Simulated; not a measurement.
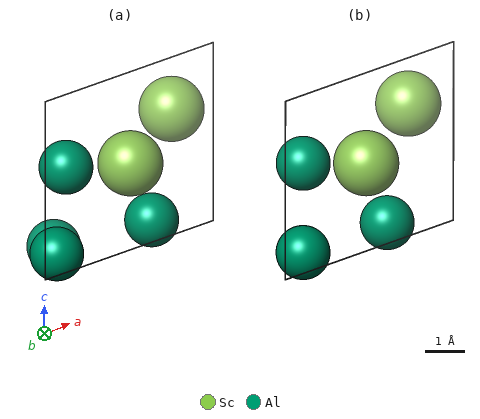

The structure of solid ScAl$_{2}$ (set up in P1) before (left) and after (right) a relaxation, at one scale.

The picture is a spheres-only view of the cell of the calculation, reduced to other axes, seen along the b axis. Lengths and directions refer to the drawn axes.

Case: input fault: a relaxation cut at too few steps.

All numbers below come from an electronic-structure code, DFT r2SCAN, scalar-relativistic, plane waves, PAW.

Input
```yaml
crystal:
  lattice:
    - [0.0, 3.7776526849, 3.7776526849]
    - [3.7776526849, 0.0, 3.7776526849]
    - [3.7776526849, 3.7776526849, 0.0]
  atoms:
    - { symbol: Sc, position: [0.5344968044, 0.4729434045, 0.4856764082] }
    - { symbol: Sc, position: [0.7748283946, 0.763475739, 0.7095597109] }
    - { symbol: Al, position: [0.1383327023, 0.1022473474, 0.1258479647] }
    - { symbol: Al, position: [0.6525124074, 0.1251003603, 0.1712215993] }
    - { symbol: Al, position: [0.1782310033, 0.6301630641, 0.1232250499] }
    - { symbol: Al, position: [0.1165045951, 0.1687079172, 0.5914234357] }
basis:
  ecutwfc: 500
kpoints:
  mp_grid: { grid: [6, 6, 6] }
hamiltonian:
  xc: r2scan
scf:
  occupations: { method: gaussian, width: 0.1 }
output:
  forces: true
  stress: true
  eigenvalues: true
relax:
  adjacent_minimum: "off"
  f_tol: 0.005
  max_steps: 3
  cell: { stress_tol: 0.05 }
```

Launched with:
```bash
dft run input.yaml --threads 1 --pin off --max-ram 2560MiB --backend cpu --events-out ev --progress --plain --runs-dir out
```

> Summarise the run.

The relaxation stopped without meeting its thresholds, so the last structure isn't shown to be converged. It used up its limit of 3 steps. The energy falls by 171 meV per atom in 2 geometry steps. Largest force component: 2.4 eV/Å at the start, 0.0096 eV/Å at the end. Pressure: 3.95 GPa at the start and −0.26 GPa at the end. Al4 moves most relative to the cell: 0.29 Å along [1 0 −1]. By element the largest moves are Al 0.29 Å, Sc 0.16 Å. The volume changes by +0.3 %, with a 5.342 → 5.350 Å (+0.2 %), b 5.342 → 5.346 Å (+0.1 %), c 5.342 → 5.352 Å (+0.2 %), β 60.0° → 59.9°. Some distances before and after: Sc2–Al4 2.737 → 3.132 Å, Sc1–Al4 2.750 → 3.131 Å, Sc2–Al4 (another image) 3.483 → 3.133 Å, Sc2–Al5 3.419 → 3.134 Å. Within 0.06 Å the space group is P1 at the start and Fd-3m at the end; at a tighter tolerance it can be lower. The run took 5.9 min on 1 thread of Intel(R) Xeon(R) Processor @ 2.50GHz (Skylake/Cascade Lake), on a shared host, peak memory 0.78 GiB.
